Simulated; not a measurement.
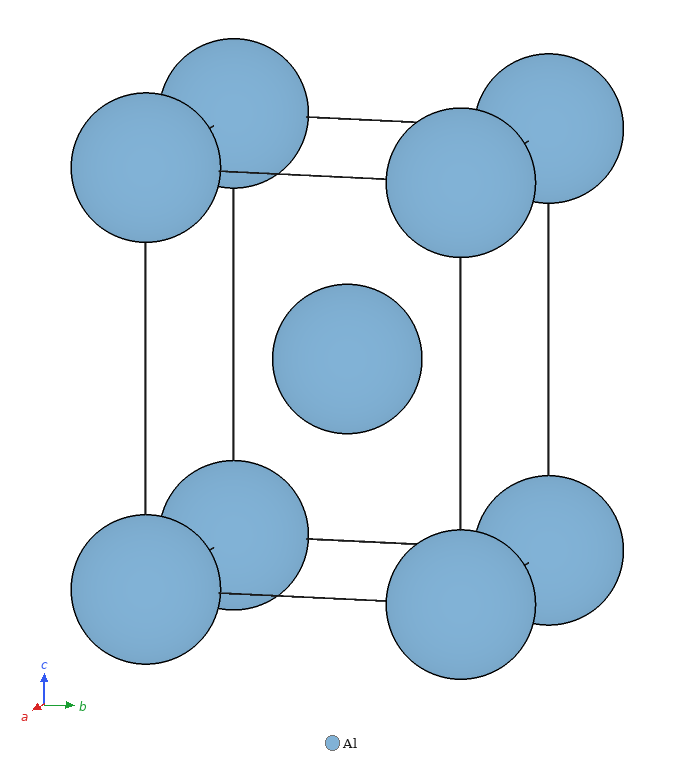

Structure drawing (spheres-only), viewed slightly off an axis. Lines trace the edges of the conventional unit cell.

Al, space group I4/mmm (No. 139), a = 3.09 Å, b = 3.09 Å, c = 4.05 Å, α = 90.00°, β = 90.00°, γ = 90.00°.

Method used: DFT PBE, scalar-relativistic, plane waves, PAW. It ran with plane-wave cutoff 420 eV, k-points about 0.13 Å⁻¹ apart, Gaussian smearing of 0.15 eV, no spin polarisation.

Question: How large a gap does the method give, if there is one?

Answer: A metal: bands cross the Fermi level.

Question: Under what pressure is the structure?

Answer: The computed pressure is -8.3 GPa (stretched: it would shrink).

The model was built from a structure as deposited in the Crystallography Open Database. The cell was then strained or its atoms displaced on purpose. It was run through an electronic-structure code as a DFT input.

At this level of theory the run's own cell isn't at rest (stretched, at -8 GPa), so its distances can differ from those at equilibrium, the more so the softer the solid.

Timing: the PBE single point behind this took 4.6 s (wall time) on one thread of Arm Neoverse V1, with a peak memory of 0.35 GiB. Command: `dft run input.yaml --threads 1 --pin off --max-ram 2560MiB --backend cpu --events-out ev --progress --plain --runs-dir out`. The host was shared, and the program was a development build.
